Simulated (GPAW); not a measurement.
System: rocksalt BaTe, space group Fm-3m, 2 atoms in the primitive cell.

Space group Fm-3m (No. 225). a = 6.820 Å, b = 6.820 Å, c = 6.820 Å, α = 90.00°, β = 90.00°, γ = 90.00°
| atom | site | symmetry | x | y | z |
| --- | --- | --- | --- | --- | --- |
| Ba | 4a | m-3m | 0.0000 | 0.0000 | 0.0000 |
| Te | 4b | m-3m | 0.0000 | 0.5000 | 0.0000 |

Level of theory: r2SCAN, GPAW PAW data sets (gpaw-data 1.2.1), spin-orbit coupling, no magnetisation, 6×6×6 k mesh, 600 eV cutoff, Fermi-Dirac smearing of 0.05 eV; code GPAW 26.7.0.

Predict the main features of the band structure. The path is Γ–X–W–K–Γ–L–U–W–L–K|U–X.

The bands leave a gap. The gap along this path is 1.39 eV and indirect, from the valence-band top at Γ to the conduction-band bottom at X; the smallest direct gap is 1.75 eV, at X. The valence-band top at Γ is fourfold; a twofold level follows 0.96 eV lower. The top valence band spans 1.4 eV and the lowest conduction band 3.1 eV. The direct gaps are 3.62 eV at U, 3.62 eV at K and 4.74 eV at W.

Spin-orbit coupling was added after a scalar SCF, so levels and gaps hold it while energy, forces, pressure and moments don't. This program's spin-orbit splittings come out too wide for heavy elements. The PAW data sets were made with another functional. LDA, GGA and most meta-GGA functionals understate gaps. The cell is at 4 GPa in this functional.

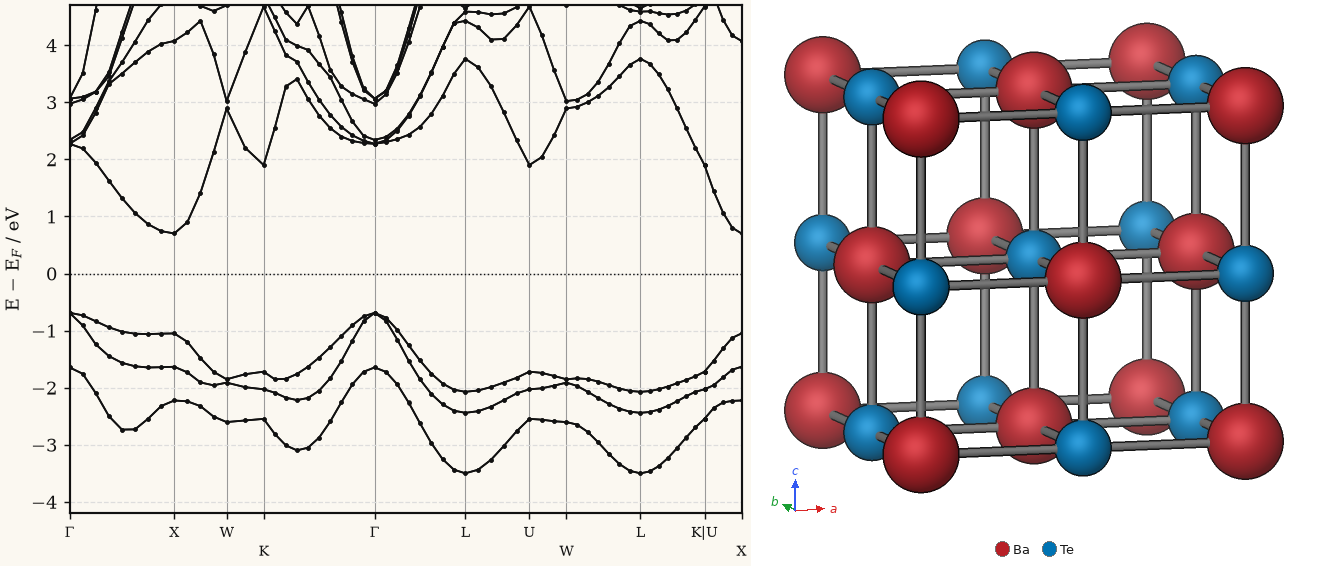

Band structure, beside the structure. Energies are counted from the Fermi level. The path has few k points, so lines between them are rough.

Time and hardware: the r2SCAN band structure behind this (2 atoms in its input) took 5.6 min (wall time) on one thread of Arm Neoverse N1. The host was shared with other jobs, which can slow a run.
